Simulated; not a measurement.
BaO (2 atoms in the cell), run with an electronic-structure code.

```
crystal:
  lattice:
    - [0.0, 2.2, 2.2]
    - [2.2, 0.0, 2.2]
    - [2.2, 2.2, 0.0]
  atoms:
    - { symbol: Ba, position: [0.0, 0.0, 0.0] }
    - { symbol: O, position: [0.5, 0.5, 0.5] }
kpoints:
  mp_grid: { grid: [8, 8, 8] }
scf:
  occupations: { method: fermi_dirac, width: 0.02 }
  max_iter: 60
hamiltonian:
  xc: pbe
  pseudopotentials:
    kind: all_electron
    lapw: { basis_error: 0.0005 }
    dirac_shells: { Ba: ["3p", "3d"] }
output:
  forces: true
  stress: true
  eigenvalues: true
```

Run as:
```bash
dft run input.yaml --threads 1 --pin off --max-ram 2048MiB --backend cpu --events-out ev --progress --plain --runs-dir out
```

How does the iteration go?

Answer. It converged, after 9 iterations. The residual comes down, with one marked jump up, by a factor of about 7, at step 4. The input holds a fault (a lattice far too small). The SCF closed all the same, which doesn't make the results meaningful for the real system.

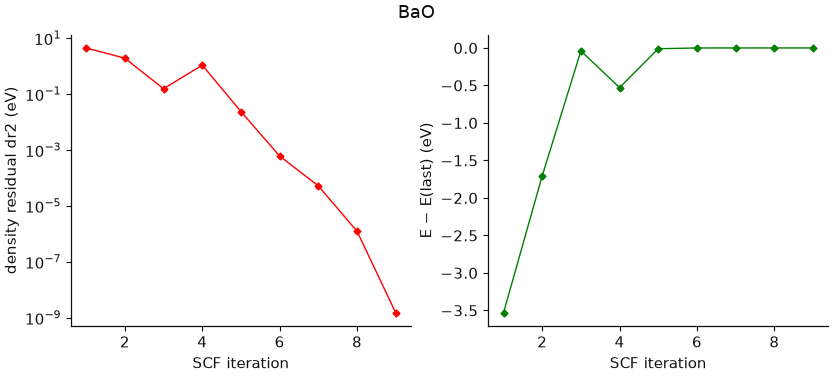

SCF iterations of a calculation: density residual dr2, Harris–Foulkes energy less its last value.

Time and hardware: the run behind this (2 atoms in its input) needed 9.2 s (wall time) on one thread of Arm Neoverse V1, with a peak memory of 0.29 GiB. The host was shared with other jobs. The program was a development build.
